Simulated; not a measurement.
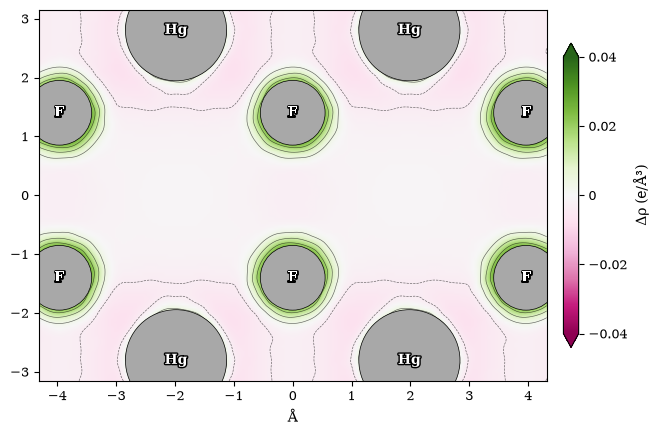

HgF₂. Difference of the valence pseudo-densities of two functionals at the same geometry, on the (011̄) plane of the calculation cell: PBE less LDA.

Both computed with an electronic-structure code (plane waves, PAW), on the same k-point mesh. Grey discs cover the atomic cores.

```
Hg F
1.0
     0.00000    2.80357    2.80357
     2.80357    0.00000    2.80357
     2.80357    2.80357    0.00000
Hg F
1 2
Direct
  0.00000 0.00000 0.00000
  0.25000 0.25000 0.25000
  0.75000 0.75000 0.75000
```

> What does the difference map show?

Against LDA, PBE gives more density around F (+0.008 e/Å³ on average at 0.7 Å from the nucleus), less density in the space between the atoms (−0.002 e/Å³ on average) and a change of −0.007 e/Å³ at the midpoint of Hg–F.

Wall times with 3 atoms in the input: PBE+D3(BJ) cell relaxation, 17 s; LDA single point, 32 s. They ran on one thread of Arm Neoverse N1. Each time covers all that its run computed. The hosts were shared, so the times are rough. The program was a development build.
